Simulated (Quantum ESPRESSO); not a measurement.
Density-of-states run, with input and output: Re (part 1 of 2)

Re (P6₃/mmc, 4 atoms in the cell), computed with Kohn-Sham DFT of a periodic cell, PW91, unnamed-code NC SR PBE, spin-polarised (Quantum ESPRESSO 7.5).

The structure derives from a Materials Project entry.

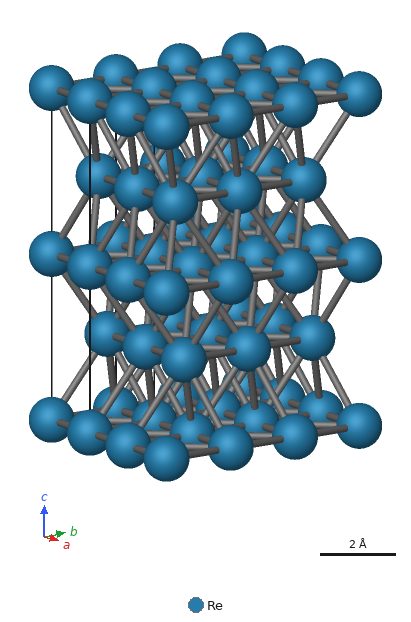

*The structure (ball-and-stick view of the cell of the calculation, repeated 3 × 3 × 1, seen slightly off an axis).*

Near neighbours in the crystal (not all of them lie inside the picture): Re has 12 Re at 2.75 to 2.77 Å.

**Input file**
```
&CONTROL
  calculation = 'scf'
  prefix = 'pwscf'
  outdir = './tmp'
  pseudo_dir = './pseudo'
  tprnfor = .true.
  tstress = .true.
  disk_io = 'low'
/
&SYSTEM
  ibrav = 0
  nat = 4
  ntyp = 4
  ecutwfc = 72
  nbnd = 43
  input_dft = 'pw91'
  occupations = 'smearing'
  smearing = 'mv'
  degauss = 0.00999582
  nspin = 2
  starting_magnetization(1) = -0.0633
  starting_magnetization(2) = 0.014
  starting_magnetization(3) = 0.0147
  starting_magnetization(4) = -0.068
/
&ELECTRONS
  conv_thr = 8d-10
  electron_maxstep = 120
  mixing_beta = 0.3
/
ATOMIC_SPECIES
Re1  186.2070 Re.upf
Re2  186.2070 Re.upf
Re3  186.2070 Re.upf
Re4  186.2070 Re.upf
CELL_PARAMETERS angstrom
   2.7663873939    0.0000000000    0.0000000000
  -1.3831936969    2.3957617598    0.0000000000
   0.0000000000    0.0000000000    8.9388451600
ATOMIC_POSITIONS crystal
Re1    0.6666666667    0.3333333333    0.7500000000
Re2    0.0000000000    0.0000000000    0.5000000000
Re3    0.3333333333    0.6666666667    0.2500000000
Re4    0.0000000000    0.0000000000    0.0000000000
K_POINTS automatic
4 4 1 0 0 0
```

**File nscf.in**
```
&CONTROL
  calculation = 'nscf'
  prefix = 'pwscf'
  outdir = './tmp'
  pseudo_dir = './pseudo'
  disk_io = 'low'
/
&SYSTEM
  ibrav = 0
  nat = 4
  ntyp = 4
  ecutwfc = 72
  nbnd = 43
  input_dft = 'pw91'
  occupations = 'tetrahedra_opt'
  nspin = 2
  starting_magnetization(1) = -0.0633
  starting_magnetization(2) = 0.014
  starting_magnetization(3) = 0.0147
  starting_magnetization(4) = -0.068
/
&ELECTRONS
  conv_thr = 1d-08
  electron_maxstep = 120
  mixing_beta = 0.3
/
ATOMIC_SPECIES
Re1  186.2070 Re.upf
Re2  186.2070 Re.upf
Re3  186.2070 Re.upf
Re4  186.2070 Re.upf
CELL_PARAMETERS angstrom
   2.7663873939    0.0000000000    0.0000000000
  -1.3831936969    2.3957617598    0.0000000000
   0.0000000000    0.0000000000    8.9388451600
ATOMIC_POSITIONS crystal
Re1    0.6666666667    0.3333333333    0.7500000000
Re2    0.0000000000    0.0000000000    0.5000000000
Re3    0.3333333333    0.6666666667    0.2500000000
Re4    0.0000000000    0.0000000000    0.0000000000
K_POINTS automatic
6 6 2 0 0 0
```

**File dos.in**
```
&DOS
  prefix = 'pwscf'
  outdir = './tmp'
  fildos = 'dos.dat'
  Emin = 9
  Emax = 34
  DeltaE = 0.05
/
```

Run on 1 thread of Arm Neoverse V1, 24 GiB of memory available, shared host.

Launch command:
```bash
OMP_NUM_THREADS=1 pw.x -in pw.in > pw.out
OMP_NUM_THREADS=1 pw.x -in nscf.in > nscf.out
OMP_NUM_THREADS=1 dos.x -in dos.in > dos.out
```

**Output**
```
This program is part of the open-source Quantum ESPRESSO suite
     for quantum simulation of materials; please cite
         "P. Giannozzi et al., J. Phys.:Condens. Matter 21 395502 (2009);
         "P. Giannozzi et al., J. Phys.:Condens. Matter 29 465901 (2017);
         "P. Giannozzi et al., J. Chem. Phys. 152 154105 (2020);
          URL
     in publications or presentations arising from this work. More details at

     IMPORTANT: XC functional enforced from input :
     Exchange-correlation= PW91
                           (   1   4   2   2   0   0   0)
     Any further DFT definition will be discarded
     Please, verify this is what you really want

     Message from routine setup:
     using ibrav=0 with symmetry is DISCOURAGED, use correct ibrav instead

     G-vector sticks info
     --------------------
     sticks:   dense  smooth     PW     G-vecs:    dense   smooth      PW
     Sum         547     547    163                32989    32989    5251

     Using Slab Decomposition

     bravais-lattice index     =            0
     lattice parameter (alat)  =       5.2277  a.u.
     unit-cell volume          =     399.7925 (a.u.)^3
     number of atoms/cell      =            4
     number of atomic types    =            4
     number of electrons       =        60.00
     number of Kohn-Sham states=           43
     kinetic-energy cutoff     =      72.0000  Ry
     charge density cutoff     =     288.0000  Ry
     scf convergence threshold =      8.0E-10
     mixing beta               =       0.3000
     number of iterations used =            8  plain     mixing
     Exchange-correlation= PW91
                           (   1   4   2   2   0   0   0)

     celldm(1)=   5.227715  celldm(2)=   0.000000  celldm(3)=   0.000000
     celldm(4)=   0.000000  celldm(5)=   0.000000  celldm(6)=   0.000000

     crystal axes: (cart. coord. in units of alat)
               a(1) = (   1.000000   0.000000   0.000000 )
               a(2) = (  -0.500000   0.866025   0.000000 )
               a(3) = (   0.000000   0.000000   3.231234 )

     reciprocal axes: (cart. coord. in units 2 pi/alat)
               b(1) = (  1.000000  0.577350 -0.000000 )
               b(2) = (  0.000000  1.154701  0.000000 )
               b(3) = (  0.000000 -0.000000  0.309479 )

     PseudoPot. # 1 for Re read from file:
     Re.upf
     Pseudo is Norm-conserving + core correction, Zval = 15.0
    unnamed make-channels, of a published file: Generated using ONCVPSP code by D. R.
     Using radial grid of 1378 points,  8 beta functions with:
                l(1) =   0
                l(2) =   0
                l(3) =   1
                l(4) =   1
                l(5) =   2
                l(6) =   2
                l(7) =   3
                l(8) =   3

     PseudoPot. # 2 for Re read from file:
     Re.upf
     Pseudo is Norm-conserving + core correction, Zval = 15.0
    unnamed make-channels, of a published file: Generated using ONCVPSP code by D. R.
     Using radial grid of 1378 points,  8 beta functions with:
                l(1) =   0
                l(2) =   0
                l(3) =   1
                l(4) =   1
                l(5) =   2
                l(6) =   2
                l(7) =   3
                l(8) =   3

     PseudoPot. # 3 for Re read from file:
     Re.upf
     Pseudo is Norm-conserving + core correction, Zval = 15.0
    unnamed make-channels, of a published file: Generated using ONCVPSP code by D. R.
     Using radial grid of 1378 points,  8 beta functions with:
                l(1) =   0
                l(2) =   0
                l(3) =   1
                l(4) =   1
                l(5) =   2
                l(6) =   2
                l(7) =   3
                l(8) =   3

     PseudoPot. # 4 for Re read from file:
     Re.upf
     Pseudo is Norm-conserving + core correction, Zval = 15.0
    unnamed make-channels, of a published file: Generated using ONCVPSP code by D. R.
     Using radial grid of 1378 points,  8 beta functions with:
                l(1) =   0
                l(2) =   0
                l(3) =   1
                l(4) =   1
                l(5) =   2
                l(6) =   2
                l(7) =   3
                l(8) =   3

     atomic species   valence    mass     pseudopotential
     Re1              15.00   186.20700     Re( 1.00)
     Re2              15.00   186.20700     Re( 1.00)
     Re3              15.00   186.20700     Re( 1.00)
     Re4              15.00   186.20700     Re( 1.00)

     Starting magnetic structure
     atomic species   magnetization
     Re1            -0.063
     Re2             0.014
     Re3             0.015
     Re4            -0.068

      6 Sym. Ops. (no inversion) found

   Cartesian axes

     site n.     atom                  positions (alat units)
         1        Re1    tau(   1) = (   0.5000000   0.2886751   2.4234255  )
         2        Re2    tau(   2) = (   0.0000000   0.0000000   1.6156170  )
         3        Re3    tau(   3) = (  -0.0000000   0.5773503   0.8078085  )
         4        Re4    tau(   4) = (   0.0000000   0.0000000   0.0000000  )

     number of k points=     4  Marzari-Vanderbilt smearing, width (Ry)=  0.0100
                       cart. coord. in units 2pi/alat
        k(    1) = (   0.0000000   0.0000000   0.0000000), wk =   0.0625000
        k(    2) = (   0.0000000   0.2886751   0.0000000), wk =   0.3750000
        k(    3) = (   0.0000000  -0.5773503   0.0000000), wk =   0.1875000
        k(    4) = (   0.2500000   0.4330127   0.0000000), wk =   0.3750000

     Dense  grid:    32989 G-vectors     FFT dimensions: (  30,  30,  96)

     Generating pointlists ...
     new r_m :   0.4096 (alat units)  2.1412 (a.u.) for type    1
     new r_m :   0.4096 (alat units)  2.1412 (a.u.) for type    2
     new r_m :   0.4096 (alat units)  2.1412 (a.u.) for type    3
     new r_m :   0.4096 (alat units)  2.1412 (a.u.) for type    4

     Initial potential from superposition of free atoms

     starting charge      59.9987, renormalised to      60.0000
     Starting wfcs are   40 randomized atomic wfcs +    3 random wfcs

     Self-consistent Calculation

     iteration #  1     ecut=    72.00 Ry     beta= 0.30
     Davidson diagonalization with overlap
     ethr =  1.00E-02,  avg # of iterations =  4.6

     Threshold (ethr) on eigenvalues was too large:
     Diagonalizing with lowered threshold

     Davidson diagonalization with overlap
     ethr =  1.93E-04,  avg # of iterations =  3.2

     total energy              =    -694.01224008 Ry
     estimated scf accuracy    <       0.12192668 Ry

     total magnetization       =    -0.17 Bohr mag/cell
     absolute magnetization    =     0.63 Bohr mag/cell

     iteration #  2     ecut=    72.00 Ry     beta= 0.30
     Davidson diagonalization with overlap
     ethr =  2.03E-04,  avg # of iterations =  1.0

     total energy              =    -694.00739655 Ry
     estimated scf accuracy    <       0.03930526 Ry

     total magnetization       =    -0.17 Bohr mag/cell
     absolute magnetization    =     0.51 Bohr mag/cell

     iteration #  3     ecut=    72.00 Ry     beta= 0.30
     Davidson diagonalization with overlap
     ethr =  6.55E-05,  avg # of iterations =  3.1

     total energy              =    -693.99574853 Ry
     estimated scf accuracy    <       0.42904255 Ry

     total magnetization       =    -0.11 Bohr mag/cell
     absolute magnetization    =     0.35 Bohr mag/cell

     iteration #  4     ecut=    72.00 Ry     beta= 0.30
     Davidson diagonalization with overlap
     ethr =  6.55E-05,  avg # of iterations =  2.1

     total energy              =    -694.01365141 Ry
     estimated scf accuracy    <       0.04531258 Ry

     total magnetization       =    -0.10 Bohr mag/cell
     absolute magnetization    =     0.31 Bohr mag/cell

     iteration #  5     ecut=    72.00 Ry     beta= 0.30
     Davidson diagonalization with overlap
     ethr =  6.55E-05,  avg # of iterations =  1.0

     total energy              =    -694.01592439 Ry
     estimated scf accuracy    <       0.00532462 Ry

     total magnetization       =    -0.12 Bohr mag/cell
     absolute magnetization    =     0.29 Bohr mag/cell

     iteration #  6     ecut=    72.00 Ry     beta= 0.30
     Davidson diagonalization with overlap
     ethr =  8.87E-06,  avg # of iterations =  1.6

     total energy              =    -694.01699210 Ry
     estimated scf accuracy    <       0.01090614 Ry

     total magnetization       =    -0.11 Bohr mag/cell
     absolute magnetization    =     0.26 Bohr mag/cell

     iteration #  7     ecut=    72.00 Ry     beta= 0.30
     Davidson diagonalization with overlap
     ethr =  8.87E-06,  avg # of iterations =  1.0

     total energy              =    -694.01783474 Ry
     estimated scf accuracy    <       0.00039530 Ry

     total magnetization       =    -0.05 Bohr mag/cell
     absolute magnetization    =     0.10 Bohr mag/cell

     iteration #  8     ecut=    72.00 Ry     beta= 0.30
     Davidson diagonalization with overlap
     ethr =  6.59E-07,  avg # of iterations =  2.4

     total energy              =    -694.01793116 Ry
     estimated scf accuracy    <       0.00003936 Ry

     total magnetization       =    -0.04 Bohr mag/cell
     absolute magnetization    =     0.08 Bohr mag/cell

     iteration #  9     ecut=    72.00 Ry     beta= 0.30
     Davidson diagonalization with overlap
     ethr =  6.56E-08,  avg # of iterations =  2.0

     total energy              =    -694.01796691 Ry
     estimated scf accuracy    <       0.00001440 Ry

     total magnetization       =    -0.03 Bohr mag/cell
     absolute magnetization    =     0.05 Bohr mag/cell

     iteration # 10     ecut=    72.00 Ry     beta= 0.30
     Davidson diagonalization with overlap
     ethr =  2.40E-08,  avg # of iterations =  2.0

     total energy              =    -694.01798691 Ry
     estimated scf accuracy    <       0.00000115 Ry

     total magnetization       =    -0.01 Bohr mag/cell
     absolute magnetization    =     0.02 Bohr mag/cell

     iteration # 11     ecut=    72.00 Ry     beta= 0.30
     Davidson diagonalization with overlap
     ethr =  1.92E-09,  avg # of iterations =  2.0

     total energy              =    -694.01798832 Ry
     estimated scf accuracy    <       0.00000029 Ry

     total magnetization       =    -0.01 Bohr mag/cell
     absolute magnetization    =     0.01 Bohr mag/cell
```

The Quantum ESPRESSO run behind this (4 atoms in its input) took 1.8 min of wall time on one thread of Arm Neoverse V1. The machine was shared with other jobs.
